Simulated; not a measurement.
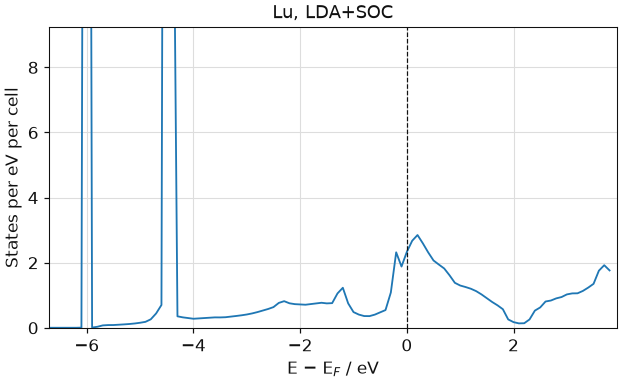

Density of states. Energies are counted from the Fermi level.

Structure: bcc Lu, space group Im-3m (No. 229), 1 atom in the primitive cell; cubic a = 3.908 Å.

Method: LDA, all-electron LAPW, relativistic spinors, spin-orbit coupling, no magnetisation, 8×8×8 k mesh in the self-consistent step, Methfessel-Paxton smearing of 0.025 eV.

Question: Metal or insulator, and how many states lie at the Fermi level?

Answer: It is a metal. The density of states is about 2.3 per eV and cell at the Fermi level (mean within 0.1 eV) and changes fast nearby: within 0.3 eV it runs from 1.1 to 2.8 per eV and cell.

The density of states comes from the program's own step for it, whose mesh and broadening can differ from those of the self-consistent step. The k mesh is thin for a metal, so its Fermi level is uncertain by some hundredths of an eV. Semilocal functionals put the filled 4f levels of Lu too high. The cell is at −6 GPa in this functional. This isn't the form of Lu at room conditions, which is hcp. The k mesh is thin for a density of states, so fine features aren't converged.

Run time: the run behind this took 48 s of wall time on one thread of Intel Xeon Platinum 8488C (Sapphire Rapids), with a peak memory of 0.42 GiB. Launch command: `dft run input.yaml --threads 1 --pin off --max-ram 2560MiB --backend cpu --events-out ev --progress --plain --runs-dir out`. The host was shared with other jobs. The program was a development build.
